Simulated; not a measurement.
# Single-point calculation, with input and output: WS2

WS2 (R3m, 3 atoms in the cell), computed with DFT PBEsol, scalar-relativistic, plane waves, PAW, no spin polarisation.

The structure derives from an entry of the Crystallography Open Database. It belongs to a series of runs on one base structure; here: strain -0.015 along x and y, -0.030 along z, atoms carried along. Figures and captions count atoms from 1; the log counts them from 0 in places.

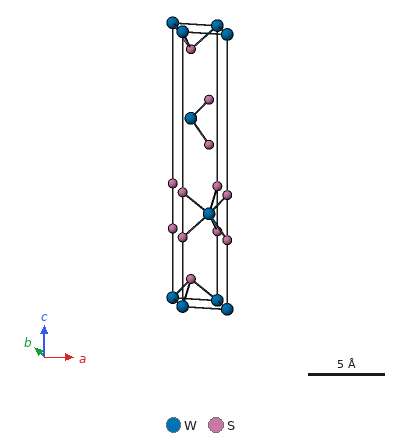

Figure 1. The structure (ball-and-stick view of the cell 3 times as large as that of the calculation, set on its symmetry axes, seen slightly off an axis). Near neighbours in the crystal (not all of them lie inside the picture): W has 6 S at 2.35 Å; S has 3 W at 2.35 Å.

## Input file
```yaml
crystal:
  lattice:
    - [1.5501963512, 0.8950062807, 6.1793507999]
    - [-1.5501963512, 0.8950062807, 6.1793507999]
    - [0.0, -1.7900125614, 6.1793507999]
  atoms:
    - { symbol: W, position: [0.9993284863, 0.9993284863, 0.9993284863] }
    - { symbol: S, position: [0.7479630314, 0.7479630314, 0.7479630314] }
    - { symbol: S, position: [0.5840084823, 0.5840084823, 0.5840084823] }
basis:
  ecutwfc: 420
kpoints:
  mp_grid: { grid: [12, 12, 12] }
hamiltonian:
  xc: pbesol
scf:
  occupations: { method: gaussian, width: 0.05 }
output:
  forces: true
  stress: true
  eigenvalues: true
  write_density: true
  write_potential: true
  elf: true
  volumetric_format: npy
```

Run as:
```bash
dft run input.yaml --threads 2 --pin off --max-ram 5120MiB --backend cpu --events-out ev --progress --plain --runs-dir out
```

## The program's output
```
basis.fft_grid_basis auto: the FFT boxes are laid along the combinations [[1, -1, 0], [0, 1, 0], [0, -1, 1]] of the cell's own vectors, 3.100, 6.433 and 3.100 Å long. The dense box has 24×45×24 points. Along the cell's own vectors, as sized, it would have 45×45×45, 3.52 times as many. Of the 6 symmetry operations that the crystal satisfies within crystal.symmetry.tolerance (time reversal apart; of a slab, those that keep its plane) the dense box along the cell's own vectors carries 6, and the one as laid loses 4 of those. basis.fft_grid_basis: typed keeps the cell's own vectors: state it where this run's energies or levels are differenced outside the engine with another run's, or held beside a run that keeps those vectors. Those combinations have planes normal to reciprocal vector 3, as the cell's own vectors have. Each planar average written beside output.write_density, output.write_potential has a row for each plane of the box: 24. The volumetric files lie along those combinations, not along the cell's own vectors: a cube or XSF file states them, and fields.json those of NumPy files.
Engine: dft, x86_64-unknown-linux-gnu
Pseudopotentials: kind: paw
Pseudopotential: W, paw, valence charge 14, recommended cutoff 420 eV (normal), W.paw
Pseudopotential: S, paw, valence charge 6, recommended cutoff 420 eV (normal), S.paw
Functional definition: PBEsol
  exchange = pbesol_x
  correlation = pbesol_c
Crystal: 3 atoms, lattice volume = 51.441 Å³
Basis set: ecut = 420 eV, 999 PW (Γ), FFT grids on a1−a2, a2, −a2+a3, exchange–correlation on 48×90×48 points (8 copies of the dense FFT grid, shifted against one another)
Bands: 17, of which v1, the nominal top of the filled ones, is band 13 counted from 1 (12 counted from 0)
Symmetry: 6 space group operations
Space group: R3m (ITA 160), of the structure as read, at distance tolerance 3.7e-5 Å
k-points: 189 of 1728 (time reversal used)
Non-local potential: W, projectors of the file, l = 0: 3, l = 1: 2, l = 2: 2, l = 3: 1
Non-local potential: S, projectors of the file, l = 0: 2, l = 1: 2, l = 2: 2
PAW form: soft (Blöchl's): semilocal exchange-correlation on the pseudo side does not see the compensation charge
PAW frozen core: W, regenerated for the run's functional, and the local potential with it (the file was generated under x = pbe(κ = 0.804, μ = 0.2195149727645171), c = pbe(β = 0.06672455060314922))
PAW frozen core: S, regenerated for the run's functional, and the local potential with it (the file was generated under x = pbe(κ = 0.804, μ = 0.2195149727645171), c = pbe(β = 0.06672455060314922))
PAW one-centre angular grid: W, 590 points (default); XC on 64 Gauss nodes
PAW one-centre angular grid: S, 110 points (default); XC on 64 Gauss nodes
Initial density: superposition of atomic densities (neutral atoms: chi_scale 0, normalization atom), corrected by the library's trained network
Initial wavefunctions: pseudopotential atomic-orbital guess
Functional: x = pbesol(κ = 0.804, μ = 0.12345679012345678), c = pbesol(β = 0.046)
SCF iter   1: F=—  HF=-12028.968858 eV  |F-HF|=—  |Δ(HF+E_count)|=         —  Δρ=8.98e-3  dr2=6.41e-2  ethr=1.77e-3  ⟨swp⟩=6.0  Hψ=19261  notcnv=0
preconditioner: auto → none  [insulator: Δε(μ)=1.056 eV  Ē_g=9.214 eV  σ=0.050 eV  W_gap=1.00  n_scr=10 (ndim 8)  ℏωp=22.0 eV  f_vac=0.020  D(μ)=0.00/eV (n_scr^D=0)  ε∞_Penn≈6.7]
SCF iter   2: F=—  HF=-12028.983197 eV  |F-HF|=—  |Δ(HF+E_count)|=   1.43e-2  Δρ=9.09e-3  dr2=1.41e-1  ethr=2.46e-4  ⟨swp⟩=3.1  Hψ=7522  notcnv=0
SCF iter   3: F=—  HF=-12028.959962 eV  |F-HF|=—  |Δ(HF+E_count)|=   2.32e-2  Δρ=3.22e-3  dr2=5.96e-3  ethr=2.46e-4  ⟨swp⟩=2.8  Hψ=5215  notcnv=0
SCF iter   4: F=—  HF=-12028.960570 eV  |F-HF|=—  |Δ(HF+E_count)|=   6.08e-4  Δρ=1.05e-3  dr2=1.79e-4  ethr=2.29e-5  ⟨swp⟩=2.6  Hψ=4509  notcnv=0
SCF iter   5: F=—  HF=-12028.960822 eV  |F-HF|=—  |Δ(HF+E_count)|=   2.52e-4  Δρ=2.08e-4  dr2=3.32e-5  ethr=6.89e-7  ⟨swp⟩=2.0  Hψ=4656  notcnv=0
SCF iter   6: F=—  HF=-12028.960844 eV  |F-HF|=—  |Δ(HF+E_count)|=   2.24e-5  Δρ=1.15e-4  dr2=1.90e-5  ethr=1.28e-7  ⟨swp⟩=2.0  Hψ=4730  notcnv=0
SCF iter   7: F=—  HF=-12028.960842 eV  |F-HF|=—  |Δ(HF+E_count)|=   1.88e-6  Δρ=5.27e-5  dr2=3.65e-6  ethr=7.32e-8  ⟨swp⟩=1.0  Hψ=3213  notcnv=0
SCF iter   8: F=-12028.960842 eV  HF=-12028.960842 eV  |F-HF|=5.38e-8  |Δ(HF+E_count)|=   1.89e-7  Δρ=1.14e-5  dr2=9.53e-8  ethr=3.85e-10  ⟨swp⟩=8.9  Hψ=24344  notcnv=0
SCF 1 converged in 8 iterations: F = -12028.960842 eV  dr2 = 9.53e-8
  greatest PAW one-centre occupation: 1.000 electrons in one spin orbital (limit 2), on the W atom at site 0 (counted from 0), in its partial waves of l = 0
```

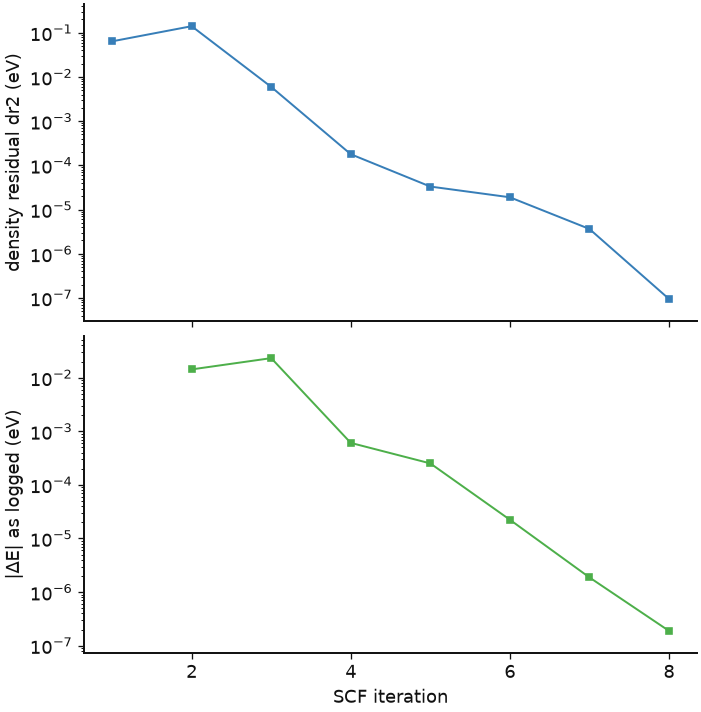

Figure 2. Convergence of the self-consistent field: density residual dr2 and size of the energy change against the SCF iteration. The residual comes down, with one marked jump up, by a factor of about 2, at step 2.

```
SCF converged after 8 iterations
Free energy (F): -12028.960842 eV
Harris-Foulkes:  -12028.960842 eV  (|F-HF|=5.38e-8)
Internal energy: -12028.960842 eV  (E = F + TS)
E sigma→0 (E₀):  -12028.960842 eV
Fermi energy:    12.767509 eV
--- Per-component energies (eV) ---
  E_band       = -177.823363
  E_kinetic    = 673.232324
  E_local      = -1844.120060  (includes V_loc(G=0)·N_el)
  E_nonlocal   = 60.717588
  E_hartree    = 744.108643
  E_xc         = -461.042132
  E_vxc        = -418.022704  (∫ρ·V_xc dr)
  E_paw        = -9604.959914  (= ΣΔE_a)
  E_vpaw       = -137.847657  (= ΣTr[D̂ρ^β])
  E_aug_tail   = -0.000061  (compensation charges beyond the density's cutoff)
  E_ewald      = -1597.242922
  E_core_change = 0.345691  (= ΣΔE_core)
  E_smearing   = -0.000000  (= −TS)
  E_closure    = 0.000000  (closes the sum)
  Σ components = -12028.960842   (vs F -12028.960842, Δ=0.00e0)
--- Forces (eV/Å), atoms counted from 1 ---
  atom   1  W     -0.00000000    -0.00000000     0.00029764
  atom   2  S      0.00000000     0.00000000     1.42231677
  atom   3  S     -0.00000000    -0.00000000    -1.42235907
  max |Σ_I F_I| component: 2.55e-4 eV/Å
--- Stress (GPa, compression-positive) ---
       10.254475       0.000000       0.000000
        0.000000      10.254475       0.000000
        0.000000       0.000000      14.018025
  P = ⅓ Tr σ = 11.5090 GPa (115.090 kbar)
--- Band table (eV; the first three rows and the last of 189) ---
  k-point 0: bands = ["-62.2139", "-26.6038", "-26.3609", "-26.3609", "-3.8920", "-1.6697", "4.2220", "8.3442", "8.3442", "9.7431", "9.7431", "10.5246", "10.8890", "14.5779", "14.5779", "15.0016", "15.0016"]
  k-point 1: bands = ["-62.2122", "-26.5978", "-26.3928", "-26.3681", "-3.7596", "-1.6364", "4.3755", "8.0361", "8.4769", "9.2226", "9.5402", "10.7025", "10.9711", "14.5098", "14.5899", "14.8088", "14.8947"]
  k-point 2: bands = ["-62.2076", "-26.5815", "-26.4792", "-26.3879", "-3.3820", "-1.5413", "4.7872", "7.3365", "8.3801", "8.8459", "9.0716", "10.6338", "10.9199", "13.8703", "14.6121", "14.7050", "15.3805"]
  k-point 188: bands = ["-62.2139", "-26.6039", "-26.3609", "-26.3609", "-3.7194", "-2.0362", "5.1301", "8.3314", "8.3335", "8.3335", "9.7667", "9.7667", "12.2446", "14.6543", "14.6543", "14.8846", "14.8846"]
```

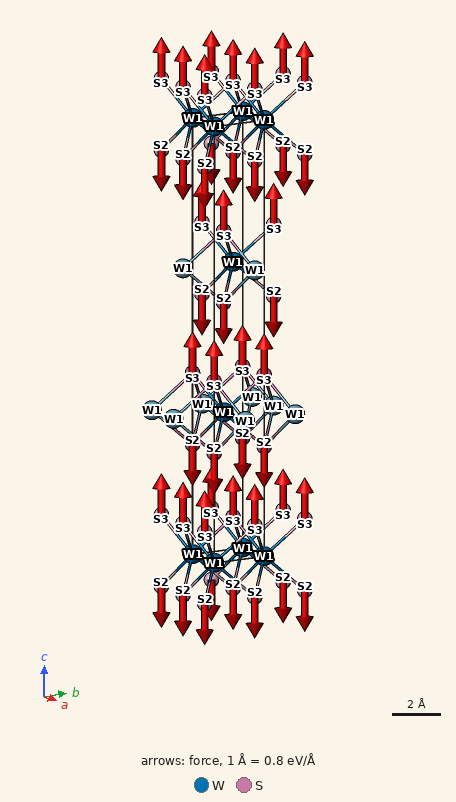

Figure 3. Forces on the atoms as red arrows (ball-and-stick view of the cell 3 times as large as that of the calculation, set on its symmetry axes, seen slightly off an axis; neighbours outside the cell are drawn fainter; atoms are numbered from 1 in the order of the input). The largest act on S2, S3 (1.42 eV/Å). The geometry is not a stationary point of this energy.

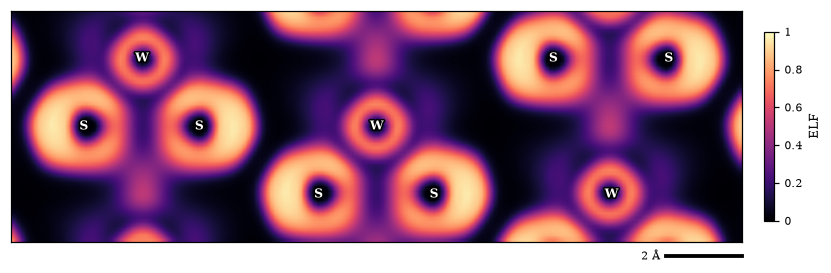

Figure 4. Electron localisation function on the (110) plane of the conventional cell. W–S (2.35 Å): the ELF is about 0.50 at the midpoint. The ELF has a maximum of about 0.50 in the space between the atoms. The strong features right at W lie inside the PAW spheres (semicore, d or f shells) and say nothing about bonding. In a PAW calculation such maps are meaningful between the atoms, not at the nuclei.

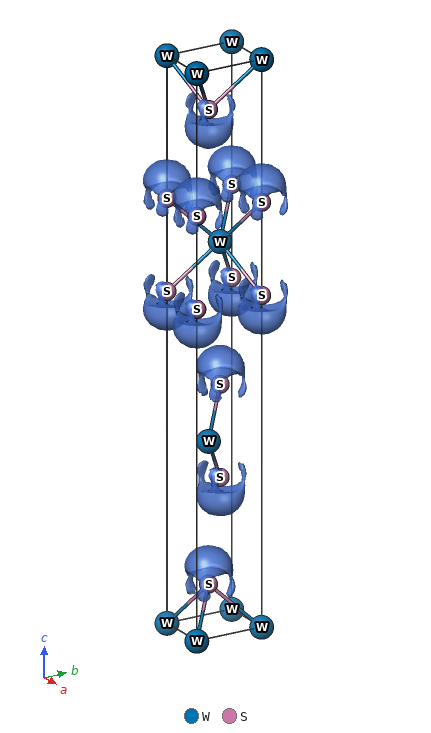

Figure 5. Isosurface of the ELF at 0.85 (blue), seen slightly off an axis. Core shells and regions of very low density are left out. Sticks mark near contacts. The outline is the cell set on symmetry axes. Profiles from the grid: W–S (2.35 Å): the ELF is about 0.50 at the midpoint.

## Key numbers

```json
{"quantity": "outcome", "value": "converged"}
{"quantity": "space group (tolerance 0.01 Å)", "value": "R3m (160)"}
{"quantity": "electrons treated", "value": "26"}
{"quantity": "free energy", "value": "−12028.9608 eV"}
{"quantity": "Fermi energy", "value": "12.768 eV"}
{"quantity": "gap on the k-point mesh", "value": "1.05 eV"}
{"quantity": "pressure", "value": "11.51 GPa"}
{"quantity": "largest force (length of the vector)", "value": "1.422 eV/Å"}
{"quantity": "hardware", "value": "2 threads of Intel Xeon (Granite Rapids), 176 GiB of memory available, shared host"}
{"quantity": "wall time", "value": "6.8 s (CPU time 13 s)"}
{"quantity": "peak memory", "value": "0.5 GiB"}
```

## Remarks

Spin–orbit coupling is left out, which matters for W. The cell is under a pressure of 11.5 GPa at this level, so it is not at its volume of zero pressure.
